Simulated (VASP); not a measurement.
System: GaN, space group P6_3mc, 8 atoms in the cell.

Space group P6_3mc (No. 186). a = 3.212 Å, b = 3.212 Å, c = 10.357 Å, α = 90.00°, β = 90.00°, γ = 120.00°
```tsv
atom	site	symmetry	x	y	z
Ga	2a	3m.	0.0000	0.0000	0.7859
Ga	2b	3m.	0.6667	0.3333	0.0373
N	2a	3m.	0.0000	0.0000	0.0930
N	2b	3m.	0.6667	0.3333	0.3437
```

VASP; r2SCAN, VASP PAW PBE potentials, release 64 (Ga_d, N), no spin polarisation, no spin-orbit coupling, 10×10×4 k mesh, 520 eV cutoff.

What will the band structure and density of states look like? The path is Γ–M–K–Γ–A–L–H–A|L–M|K–H.

The material is gapped. The gap along this path is 1.21 eV and direct: both edges lie at Γ. The top valence level at Γ is a single band, not degenerate (spin aside). The top valence band spans 1.4 eV and the lowest conduction band 2.8 eV. The direct gaps are 4.84 eV at K, 4.35 eV at L and 3.18 eV at A.

The PAW data sets were made with another functional. LDA, GGA and most meta-GGA functionals understate gaps. The cell is at −5 GPa in this functional. The usual form of GaN is wurtzite.

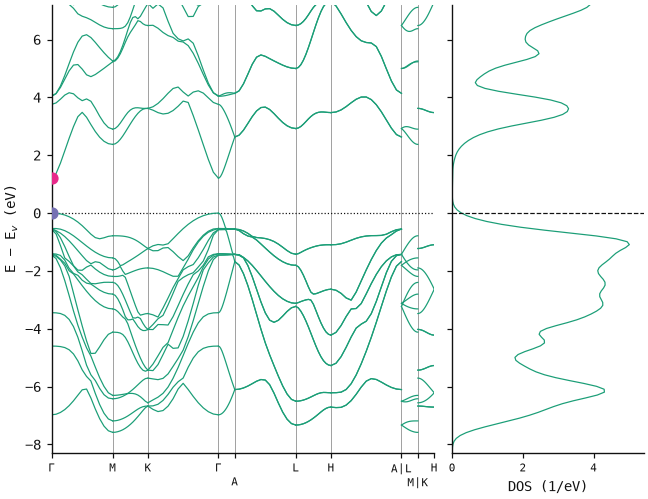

Band structure and density of states. Energies are counted from the top of the valence band. The DOS curve is built from the levels of the k mesh with Gaussians 0.55 eV wide, which also blur the band edges; ripples of that width can come from the mesh.

Cost: the r2SCAN band structure behind this (8 atoms in its input) took 7.7 min on 2 MPI ranks of Intel Xeon 6975P-C (Granite Rapids). Command: `mpirun -np 2 vasp_std > vasp.out`. The host was shared, so the time is rough.
